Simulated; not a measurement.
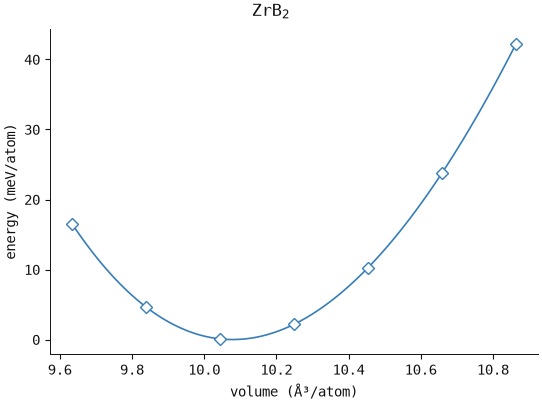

The plot gives the computed energy against volume for ZrB₂, space group P6/mmm (No. 191).

Structure:
```cif
data_structure
_symmetry_space_group_name_H-M 'P 1'
_symmetry_Int_Tables_number 1
_cell_length_a 3.1700
_cell_length_b 3.1700
_cell_length_c 3.5330
_cell_angle_alpha 90.000
_cell_angle_beta 90.000
_cell_angle_gamma 120.000
_cell_volume 30.75
loop_
_atom_site_label
_atom_site_type_symbol
_atom_site_fract_x
_atom_site_fract_y
_atom_site_fract_z
_atom_site_occupancy
Zr1 Zr 0.00000 0.00000 0.00000 1
B1 B 0.66667 0.33333 0.50000 1
B2 B 0.33333 0.66667 0.50000 1
```

Calculation: all-electron LAPW DFT, no spin polarisation; energies at scaled volumes of the given cell, shape and fractions fixed, counted from the fit's minimum, third-order Birch-Murnaghan fit. Level: PBEsol.

| setting | value |
| --- | --- |
| k mesh | 10×10×8 |
| occupations | Fermi–Dirac |
| smearing width | 0.05 eV |
| potentials | all electron LAPW, scalar relativistic |
| program settings | basis error eV/atom 0.001 |

This calculation gives: equilibrium volume 10.08 Å³/atom and bulk modulus 250 GPa.

Now Zr is replaced by Hf on all its sites, which gives HfB₂ in the same structure. What happens?

The equilibrium volume falls from 10.08 to 9.74 Å³/atom (−3.4 %) and the bulk modulus rises from 250 to 262 GPa (+4.8 %).

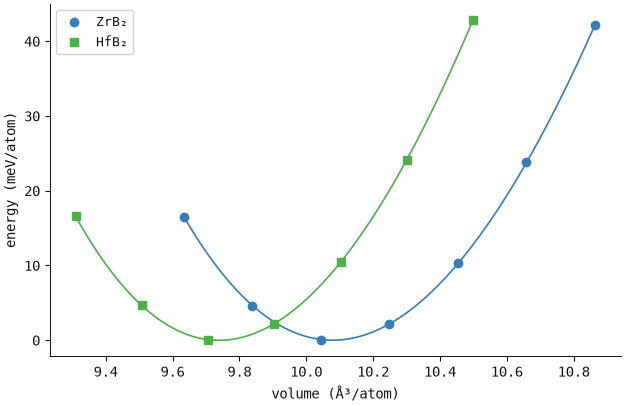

The two results together.

For both, limits of the calculation: the atomic fractions, and in a volume scan the shape, are frozen while scaling, which makes layered, chain and framework solids too stiff.

V0 and the bulk modulus come from third-order Birch–Murnaghan fits.

Time and hardware: of two timed runs behind this (PBEsol equation of state; inputs of 3 atoms), the shorter took 35 s of wall time and the longer 51 s, on 2 threads of Arm Neoverse V2. The hosts were shared, and the program was a development build.
